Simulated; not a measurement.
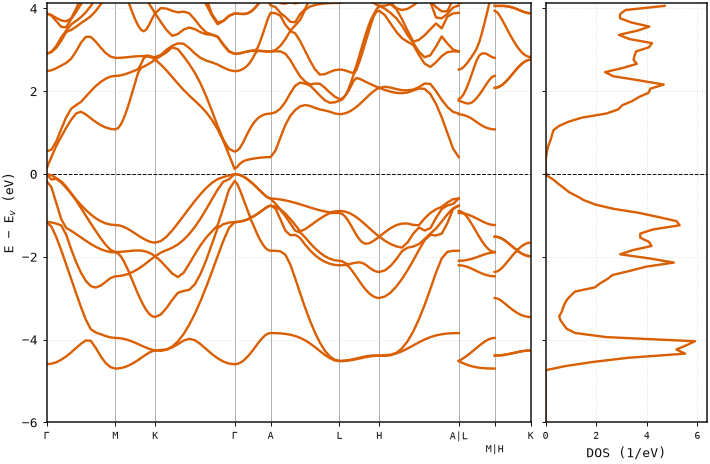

Band structure and density of states. Energies are counted from the top of the valence band.

Which of these calculations gave it?
A. Rb₂Te, space group Fm-3m, 3 atoms in the cell; PBE
B. SrCd₂As₂, space group P-3m1 (No. 164), 5 atoms in the cell; PBE
C. ScRh₃C, space group Pm-3m, 5 atoms in the cell; PBE

Answer. B. The material is gapped. The gap along this path is 0.12 eV and direct: both edges lie at Γ. Two bands meet at the valence-band top at Γ: it is doubly degenerate (spin aside). The next level lies only 0.17 eV lower. The top valence band spans 1.8 eV and the lowest conduction band 2.6 eV. A hexagonal (primitive) lattice: the path Γ–M–K–Γ–A–L–H–A|L–M|H–K runs through the special points of its Brillouin zone.

Level of theory: DFT PBE, scalar-relativistic, plane waves, PAW, no spin polarisation, 9×9×6 k mesh, Gaussian smearing of 0.01 eV.

Cost: 3 timed runs behind this (PBE single point; inputs of 3 to 5 atoms) took 27 s to 2.2 min of wall time each, on one thread (processor not recorded). The program was a development build.
